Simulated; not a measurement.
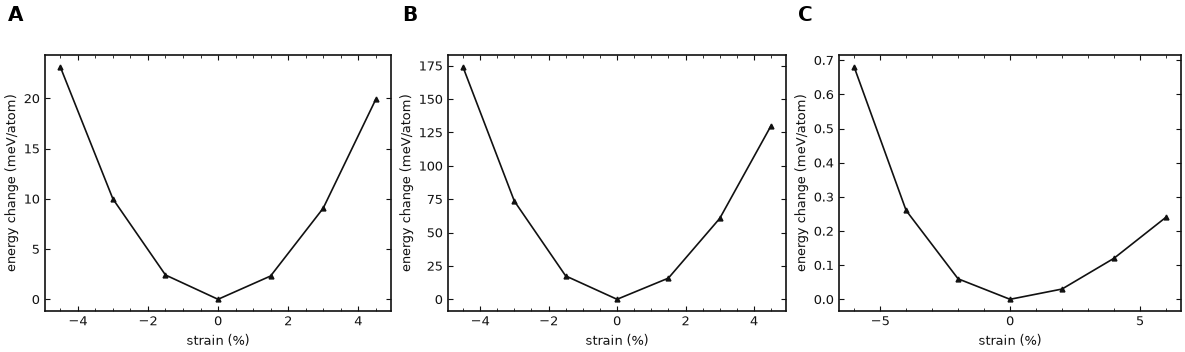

Each panel shows the energy change against strain for one of these solids: SiNi₃, Pm-3m (No. 221), 10.8 Å³/atom, strain kind clamped c; WS₂, P6_3/mmc (No. 194), 21.8 Å³/atom, strain kind clamped c; ZrO₂, Fm-3m (No. 225), 11.2 Å³/atom, strain kind isotropic.

Method: energy, stress and cell of a relaxed crystal along a series of strains, atoms and what the cell freedom names relaxed within the symmetry; stress is positive in compression; plane waves with PAW datasets, Γ-centred k mesh; energies extrapolated to zero smearing. Level: PBE, no spin polarisation.

> Match the panels to the solids.

A is SiNi₃ (energy change from 0.00 meV/atom to 23.12 meV/atom); B is ZrO₂ (energy change from 0 meV/atom to 174 meV/atom); C is WS₂ (energy change from 0.00 meV/atom to 0.68 meV/atom).

For SiNi₃, limits of the calculation: no spin polarisation, a magnetic state may lie lower.

For WS₂, limits of the calculation: stress is not monotonic along the series; weakly bound, no dispersion correction.

Wall times: PBE single point (15 runs, 4 to 6 atoms), 1.2 to 13 s each; PBE relaxation (6 runs, 6 atoms), 34 to 44 s each. They ran on one thread of various AMD EPYC, Arm Neoverse and Intel Xeon processors. The times give a sense of scale, and aren't a controlled comparison. The hosts were shared with other jobs. The program was a development build.
